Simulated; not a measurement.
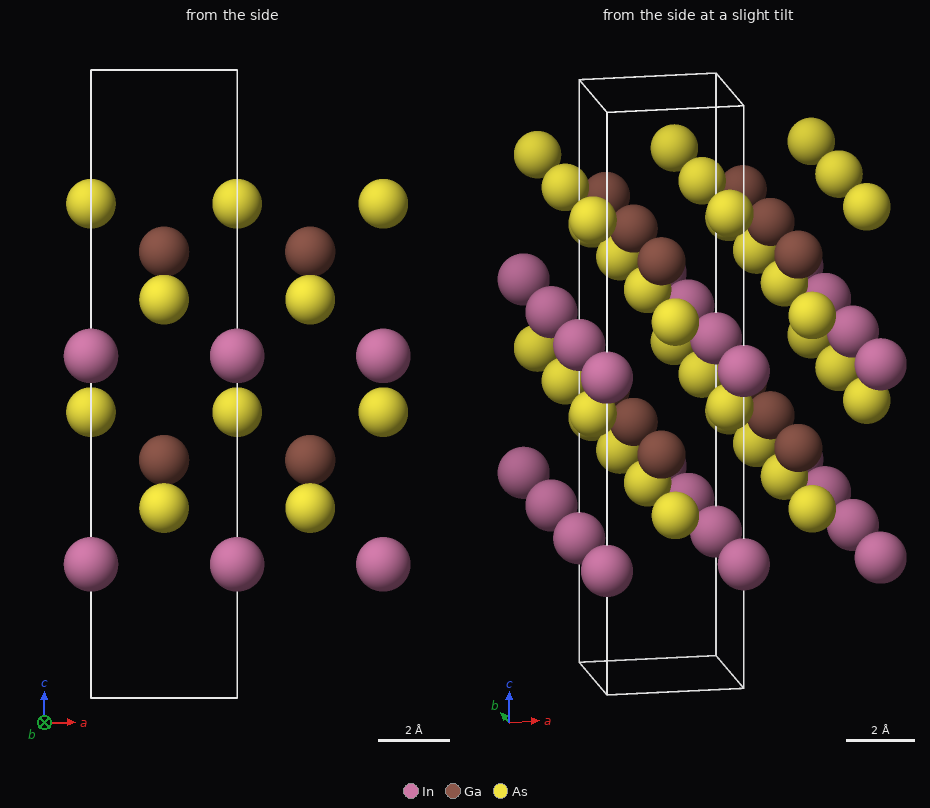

A spheres-only picture of a periodic slab, seen from the side and from the side at a slight tilt. The surface normal points up in side views; the box is the simulation cell. 2×3 cells are drawn in the plane, with atoms at the edges repeated.

The cell holds 2 In, 2 Ga, 4 As.

> With which atoms do the two faces end?

The top face ends in As, the bottom face in In. The faces differ, so the slab can carry a dipole.

> What is the slab's thickness, atom centre to atom centre?

About 10 Å from the lowest to the highest atom, with about 8 Å of vacuum to the next image.

> What layers make up the slab, from top to bottom?

Eight planes: As / Ga / As / In / As / Ga / As / In.

The structure was taken from a structure listed in the Materials Project. The crystal was then opened or pressed together across a cut. It was the input of a calculation with the program.

The r2SCAN single point behind this (8 atoms in its input) took 90 s of wall time on 2 threads of Intel Xeon Platinum 8488C (Sapphire Rapids), with a peak memory of 1.7 GiB. The host was shared, and the program was a development build.
